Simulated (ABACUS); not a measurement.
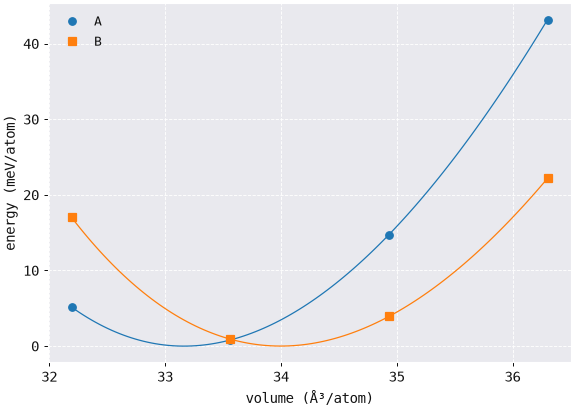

The figure compares two calculations of the energy against volume, each curve from its own zero. The first is for Bi₂Te₂Se, space group R-3m (No. 166).

The cell holds 5 atoms.

Calculation (ABACUS 3.10.1): DFT in plane waves or numerical atomic orbitals with pseudopotentials, no spin polarisation; energies at scaled volumes of the given cell, shape and fractions fixed, counted from the fit's minimum, third-order Birch-Murnaghan fit. Level: LDA.

- k mesh: 5×5×5
- occupations: Fermi–Dirac
- smearing width: 0.05 eV
- potentials: PseudoDojo NC SR 0.4.1 PBE standard
- wave cutoff: 1361 eV
- density cutoff: 5442 eV
- program settings: basis DZP

In the second, the level changes from LDA to PBEsol.

Which of A and B is the second calculation, and what did the change do?

Answer. B. The equilibrium volume rises from 33.16 to 34.00 Å³/atom (+2.5 %) and the bulk modulus falls from 55.1 to 51.4 GPa (−6.7 %).

For both, limits of the calculation: home made orbitals; spin-orbit coupling left out, heavy elements; the atomic fractions, and in a volume scan the shape, are frozen while scaling, which makes layered, chain and framework solids too stiff.

V0 and the bulk modulus come from third-order Birch–Murnaghan fits.

Wall time of the runs with 5 atoms in the input: LDA equation of state (5 runs), 27 s to 1.9 min each; PBEsol equation of state (5 runs), 31 s to 2.2 min each. They ran on 4 MPI ranks of Intel Xeon 6975P-C (Granite Rapids). Launch command: `OMP_NUM_THREADS=1 mpirun -np 4 abacus > log`. The times give a sense of scale, and aren't a controlled comparison. The hosts were shared with other jobs, which can slow a run.
